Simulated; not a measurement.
# Si$_{54}$C (charge −1): geometry relaxation (part 6 of 6)

Si$_{54}$C (defect cell, 55 atoms in the cell, total charge −1); DFT PBE, scalar-relativistic, plane waves, PAW, spin-polarised; cutoff 420 eV, 2×2×2 k-mesh, Gaussian smearing of 0.01 eV, collinear spins. The structure derives from an entry of the Crystallography Open Database.

Trajectory as extended XYZ, continued
```
55
Lattice="-8.2045 8.2045 0.0000 0.0000 8.2045 -8.2045 -8.2045 0.0000 -8.2045" Properties=species:S:1:pos:R:3:forces:R:3 step=15 energy=-34573.94555
Si   -9.6342    9.5135  -14.9314    0.0211   0.0161   0.0251
Si   -9.5977    6.7712  -12.2082    0.0072  -0.0156  -0.0016
Si   -6.8545    9.5443  -12.2638   -0.0166   0.0160  -0.0135
Si   -9.3998    3.8869   -9.5172    0.0171   0.0031  -0.0224
Si   -6.8528    6.7968   -9.5528   -0.0101  -0.0141  -0.0064
Si   -4.0998    9.5472   -9.5556   -0.0132  -0.0043  -0.0036
Si   -6.8256    4.1159   -6.7183   -0.0189   0.0005   0.0032
Si   -4.1000    6.7807   -6.8369    0.0118   0.0051   0.0039
Si   -4.0767    4.0887   -4.0059    0.0111  -0.0145   0.0009
Si  -12.3016   12.3107  -15.0643    0.0099   0.0198   0.0080
Si  -12.2850    9.5234  -12.3498    0.0163  -0.0526   0.0022
Si   -9.6002   12.2955  -12.2726    0.0027  -0.0087   0.0017
Si  -12.4281    6.9148   -9.4914    0.0239   0.0030   0.0162
Si   -9.6023    9.5496   -9.5529   -0.0191  -0.0220  -0.0041
Si   -6.8531   12.2969   -9.5519   -0.0026   0.0105  -0.0206
Si   -9.6125    6.7928   -6.8536   -0.0242  -0.0097  -0.0160
Si   -6.8549    9.5510   -6.8463    0.0043  -0.0098  -0.0126
Si   -6.8251    6.7817   -4.1430    0.0295  -0.0149   0.0219
Si  -15.0853   15.0261  -14.9991   -0.0042   0.0024   0.0165
Si  -15.0324   12.3448  -12.4022   -0.0434   0.0115   0.0174
Si  -12.3250   15.0206  -12.2973   -0.0056  -0.0139  -0.0099
Si  -15.4681    9.9589  -10.2562    0.0323  -0.0607   0.2024
Si  -12.3541   12.2563   -9.5728   -0.0012   0.0094   0.0267
Si   -9.5783   15.0412   -9.5735    0.0099  -0.0067   0.0173
Si  -12.3378    9.5652   -6.7840    0.0241   0.0063  -0.0048
Si   -9.6021   12.2887   -6.8463   -0.0154   0.0206   0.0214
Si   -9.6446    9.5247   -4.1926   -0.0078   0.0317   0.0073
Si   -2.7382    8.1825   -8.1808    0.0018   0.0009  -0.0262
Si   -2.7398    5.4346   -5.4290   -0.0131   0.0081  -0.0036
Si   -8.2470    8.1428  -13.5854   -0.0102  -0.0181   0.0226
Si   -2.6808    2.6734   -2.7045    0.0018   0.0121   0.0221
Si   -8.1822    5.3735  -10.9046   -0.0111   0.0138  -0.0147
Si   -5.4792    8.1734  -10.9099   -0.0013  -0.0037   0.0031
Si   -8.0795    2.5667   -7.9293    0.0401  -0.0368  -0.0272
Si   -5.4991    5.4178   -8.1841    0.0119   0.0146   0.0003
Si   -5.4504    2.7327   -5.3739    0.0125   0.0119   0.0021
Si   -5.4727   10.9211   -8.2001   -0.0026   0.0199  -0.0053
Si   -5.4730    8.1714   -5.5013   -0.0204   0.0062   0.0057
Si  -10.9653   10.9466  -13.6599   -0.0106   0.0015   0.0081
Si   -5.4835    5.4803   -2.6960    0.0142  -0.0066   0.0085
Si  -10.9920    8.1779  -10.8977    0.0191  -0.0193  -0.0129
Si   -8.2270   10.9226  -10.9126   -0.0020  -0.0034   0.0155
Si  -10.9342    5.4293   -8.2703   -0.0063  -0.0101  -0.0262
Si   -8.2286    8.1697   -8.1981    0.0015  -0.0022  -0.0070
Si   -8.2488    5.4589   -5.4485   -0.0014   0.0074  -0.0022
Si   -8.2229   13.6738   -8.1953    0.0161  -0.0109   0.0043
Si   -8.2245   10.9199   -5.4857    0.0166  -0.0033  -0.0229
Si  -13.6681   13.6937  -13.7213   -0.0049  -0.0435   0.0218
Si   -8.3121    8.0986   -2.9258    0.0154   0.0468  -0.0153
Si  -13.6135   11.0017  -11.1388   -0.0337   0.0104  -0.0287
Si  -10.9735   13.6561  -10.9040    0.0030   0.0118  -0.0252
Si  -13.8291    8.3170   -8.0674   -0.0400   0.0393   0.0651
Si  -10.9867   10.9038   -8.1903    0.0036   0.0088  -0.0013
Si  -10.9925    8.1587   -5.5096    0.0316   0.0021   0.0192
C     1.3572    1.3678   -0.3381   -0.0706   0.0343  -0.2564
55
Lattice="-8.2045 8.2045 0.0000 0.0000 8.2045 -8.2045 -8.2045 0.0000 -8.2045" Properties=species:S:1:pos:R:3:forces:R:3 step=17 energy=-34573.95057
Si   -9.6278    9.5157  -14.9281    0.0061   0.0159   0.0161
Si   -9.6034    6.7661  -12.2047    0.0083   0.0002   0.0034
Si   -6.8571    9.5484  -12.2623   -0.0025   0.0087  -0.0120
Si   -9.3897    3.8778   -9.5114   -0.0024   0.0052  -0.0812
Si   -6.8534    6.7954   -9.5550   -0.0052  -0.0080  -0.0056
Si   -4.1020    9.5461   -9.5556   -0.0007   0.0032  -0.0082
Si   -6.8244    4.1196   -6.7168    0.0137  -0.0198  -0.0162
Si   -4.0966    6.7899   -6.8410    0.0046  -0.0163   0.0101
Si   -4.0736    4.0914   -3.9988    0.0026   0.0023   0.0024
Si  -12.2991   12.3080  -15.0612    0.0006   0.0056   0.0034
Si  -12.2864    9.5134  -12.3489    0.0135  -0.0176  -0.0001
Si   -9.6015   12.2925  -12.2707   -0.0009   0.0024   0.0035
Si  -12.4305    6.9193   -9.4721    0.0377  -0.0301  -0.0072
Si   -9.6064    9.5470   -9.5519   -0.0101  -0.0077  -0.0020
Si   -6.8537   12.2992   -9.5520    0.0038   0.0068  -0.0039
Si   -9.6155    6.7869   -6.8553   -0.0061  -0.0008   0.0005
Si   -6.8560    9.5485   -6.8525   -0.0027  -0.0060  -0.0053
Si   -6.8204    6.7740   -4.1419    0.0001   0.0001   0.0092
Si  -15.0871   15.0262  -14.9892    0.0062   0.0103   0.0152
Si  -15.0439   12.3420  -12.4063   -0.0240  -0.0083   0.0074
Si  -12.3285   15.0191  -12.2994    0.0028  -0.0056  -0.0033
Si  -15.4569    9.9463  -10.2654   -0.0198   0.0052   0.0817
Si  -12.3544   12.2632   -9.5798   -0.0187  -0.0188   0.0209
Si   -9.5699   15.0488   -9.5775   -0.0110  -0.0209   0.0129
Si  -12.3318    9.5732   -6.7786   -0.0131   0.0229  -0.0090
Si   -9.6051   12.2973   -6.8501   -0.0148   0.0070   0.0050
Si   -9.6518    9.5318   -4.2013    0.0277   0.0022   0.0306
Si   -2.7299    8.1883   -8.1839   -0.0117   0.0015  -0.0135
Si   -2.7459    5.4372   -5.4302    0.0042   0.0070  -0.0025
Si   -8.2513    8.1409  -13.5767   -0.0015  -0.0139   0.0164
Si   -2.6799    2.6732   -2.7005    0.0178   0.0168   0.0239
Si   -8.1842    5.3713  -10.9046   -0.0193  -0.0014   0.0099
Si   -5.4812    8.1740  -10.9127   -0.0026  -0.0046   0.0156
Si   -8.0682    2.5607   -7.9286    0.0098   0.0039  -0.0218
Si   -5.4954    5.4227   -8.1836   -0.0052  -0.0009  -0.0098
Si   -5.4480    2.7397   -5.3676   -0.0015  -0.0081  -0.0113
Si   -5.4725   10.9236   -8.2008   -0.0029   0.0007  -0.0013
Si   -5.4782    8.1694   -5.5029    0.0001   0.0073  -0.0029
Si  -10.9669   10.9414  -13.6552   -0.0014  -0.0049  -0.0046
Si   -5.4772    5.4838   -2.6865   -0.0017   0.0014   0.0052
Si  -10.9958    8.1713  -10.8917    0.0040  -0.0054  -0.0032
Si   -8.2298   10.9226  -10.9076    0.0025  -0.0062   0.0048
Si  -10.9281    5.4166   -8.2733   -0.0417   0.0396   0.0044
Si   -8.2323    8.1650   -8.2000    0.0084   0.0041  -0.0063
Si   -8.2507    5.4561   -5.4469    0.0018   0.0111   0.0000
Si   -8.2193   13.6799   -8.1953    0.0026  -0.0093  -0.0056
Si   -8.2294   10.9193   -5.4988    0.0118   0.0080   0.0019
Si  -13.6710   13.6859  -13.7181    0.0087  -0.0056   0.0001
Si   -8.3148    8.1007   -2.9421    0.0242   0.0401  -0.0119
Si  -13.6143   11.0048  -11.1513    0.0020   0.0144   0.0141
Si  -10.9691   13.6629  -10.9060   -0.0033   0.0018  -0.0133
Si  -13.8341    8.3259   -8.0487    0.0171  -0.0149   0.0086
Si  -10.9878   10.9107   -8.1949   -0.0030  -0.0019   0.0013
Si  -10.9936    8.1561   -5.5109    0.0165  -0.0111   0.0039
C     1.3571    1.3630   -0.3550   -0.0317  -0.0079  -0.0704
55
Lattice="-8.2045 8.2045 0.0000 0.0000 8.2045 -8.2045 -8.2045 0.0000 -8.2045" Properties=species:S:1:pos:R:3:forces:R:3 step=18 energy=-34573.95234
Si   -9.6281    9.5164  -14.9266   -0.0014   0.0039  -0.0002
Si   -9.6033    6.7669  -12.2056    0.0041   0.0027  -0.0014
Si   -6.8563    9.5495  -12.2636   -0.0020  -0.0008   0.0012
Si   -9.3922    3.8814   -9.5184    0.0014  -0.0034   0.0069
Si   -6.8545    6.7952   -9.5567    0.0004   0.0003   0.0007
Si   -4.1020    9.5474   -9.5570   -0.0004  -0.0010   0.0039
Si   -6.8241    4.1164   -6.7215    0.0004   0.0005  -0.0021
Si   -4.0968    6.7886   -6.8415   -0.0003   0.0040  -0.0005
Si   -4.0739    4.0919   -4.0009   -0.0009  -0.0037  -0.0012
Si  -12.2999   12.3078  -15.0593    0.0026   0.0011   0.0001
Si  -12.2868    9.5124  -12.3471    0.0003   0.0010   0.0012
Si   -9.6003   12.2934  -12.2707   -0.0014  -0.0002  -0.0002
Si  -12.4262    6.9152   -9.4738   -0.0018   0.0009   0.0021
Si   -9.6071    9.5464   -9.5525    0.0005  -0.0011  -0.0008
Si   -6.8532   12.3000   -9.5524   -0.0005   0.0000   0.0003
Si   -9.6142    6.7887   -6.8543   -0.0022  -0.0025  -0.0007
Si   -6.8559    9.5489   -6.8536    0.0020  -0.0004  -0.0031
Si   -6.8192    6.7758   -4.1418   -0.0011   0.0008   0.0023
Si  -15.0851   15.0255  -14.9856    0.0036  -0.0003   0.0013
Si  -15.0453   12.3415  -12.4040   -0.0004   0.0019   0.0011
Si  -12.3263   15.0199  -12.2991   -0.0003  -0.0032   0.0001
Si  -15.4631    9.9533  -10.2597    0.0037  -0.0132   0.0067
Si  -12.3555   12.2613   -9.5769    0.0001   0.0023  -0.0025
Si   -9.5699   15.0474   -9.5771    0.0007   0.0010   0.0011
Si  -12.3324    9.5729   -6.7802    0.0011   0.0001   0.0002
Si   -9.6059   12.2983   -6.8500    0.0018  -0.0004   0.0017
Si   -9.6469    9.5336   -4.1978   -0.0019   0.0006   0.0007
Si   -2.7310    8.1887   -8.1849    0.0023  -0.0005  -0.0015
Si   -2.7454    5.4384   -5.4308   -0.0025   0.0000  -0.0007
Si   -8.2506    8.1408  -13.5753    0.0011   0.0015  -0.0033
Si   -2.6801    2.6749   -2.7014    0.0021   0.0020   0.0006
Si   -8.1860    5.3735  -10.9062   -0.0033  -0.0016   0.0005
Si   -5.4812    8.1741  -10.9124    0.0016   0.0011  -0.0016
Si   -8.0707    2.5592   -7.9330   -0.0024  -0.0025   0.0014
Si   -5.4966    5.4230   -8.1854    0.0009  -0.0024   0.0025
Si   -5.4477    2.7391   -5.3705   -0.0006  -0.0005  -0.0037
Si   -5.4723   10.9243   -8.2013    0.0001   0.0025  -0.0006
Si   -5.4773    8.1704   -5.5043   -0.0006  -0.0017   0.0028
Si  -10.9672   10.9412  -13.6535    0.0000  -0.0002  -0.0003
Si   -5.4770    5.4835   -2.6874    0.0031  -0.0002  -0.0004
Si  -10.9948    8.1702  -10.8922   -0.0007  -0.0025   0.0000
Si   -8.2291   10.9222  -10.9074   -0.0007   0.0022   0.0000
Si  -10.9311    5.4202   -8.2698   -0.0018   0.0017  -0.0078
Si   -8.2314    8.1656   -8.2014   -0.0017  -0.0011   0.0010
Si   -8.2478    5.4561   -5.4482   -0.0017   0.0008   0.0002
Si   -8.2177   13.6800   -8.1943   -0.0007  -0.0007  -0.0004
Si   -8.2279   10.9209   -5.4992    0.0003  -0.0004   0.0006
Si  -13.6697   13.6847  -13.7145   -0.0013  -0.0035   0.0004
Si   -8.3106    8.1040   -2.9401    0.0019   0.0074  -0.0030
Si  -13.6155   11.0049  -11.1475   -0.0027  -0.0054   0.0071
Si  -10.9699   13.6613  -10.9057    0.0039   0.0021  -0.0021
Si  -13.8324    8.3212   -8.0496   -0.0069   0.0026  -0.0044
Si  -10.9874   10.9099   -8.1941   -0.0011   0.0016   0.0004
Si  -10.9901    8.1588   -5.5090    0.0011   0.0001   0.0005
C     1.3444    1.3472   -0.3552    0.0022   0.0067  -0.0074
```

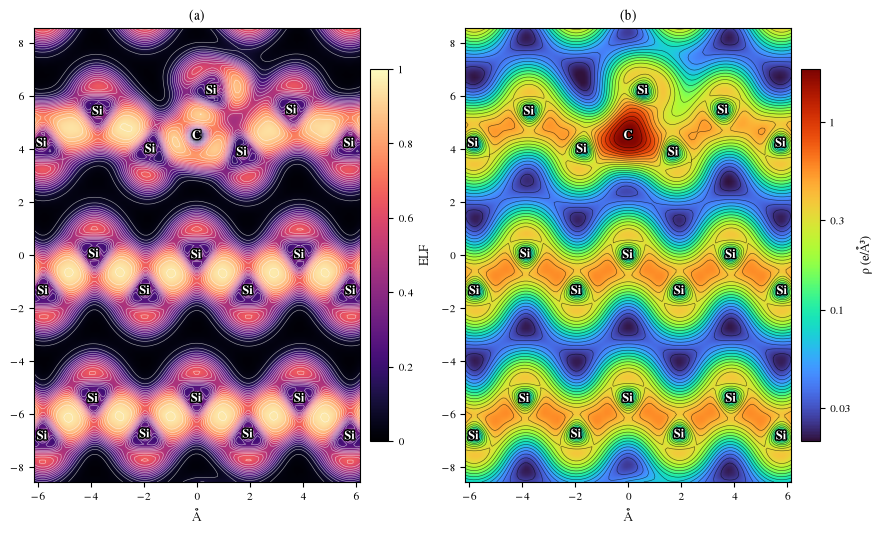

Fig. 1: (a) electron localisation function; (b) valence charge density (pseudo) on the (011̄) plane of the calculation cell. The plane passes through Si and C nuclei. Si–Si (2.37 Å): ρ at the midpoint is about 0.56 e/Å³, a local maximum along the line; the ELF peaks at about 0.95 between the atoms, which marks localised, shared-pair bonding. Si–Si (2.51 Å): ρ is about 0.45 e/Å³ halfway, a local maximum along the line; the ELF peaks at about 0.95 between the atoms, as expected for localised, shared-pair bonding. Si–Si (2.59 Å): the density is about 0.39 e/Å³ at the midpoint, a local maximum along the line; the ELF is about 0.50 at the midpoint. Away from the nuclei the density in this plane falls to 0.02 e/Å³ at its lowest. In a PAW calculation such maps are meaningful between the atoms, not at the nuclei.

Key numbers

```csv
quantity,value
outcome,converged
electrons treated,221
free energy,−34573.9523 eV
Fermi energy,6.596 eV
gap on the k-point mesh,0.27 eV
net moment of the cell,0.00 μB
integrated absolute moment,0.00 μB
final volume,1104.56 Å³
largest force (length of the vector) at the end,0.015 eV/Å
hardware,"4 threads of Intel Xeon @ 2.70GHz, 189 GiB of memory available, shared host"
wall time,25 min (CPU time 1.6 h)
peak memory,5.6 GiB
```

Notes

Warnings of the run: starting moments were lost or changed.
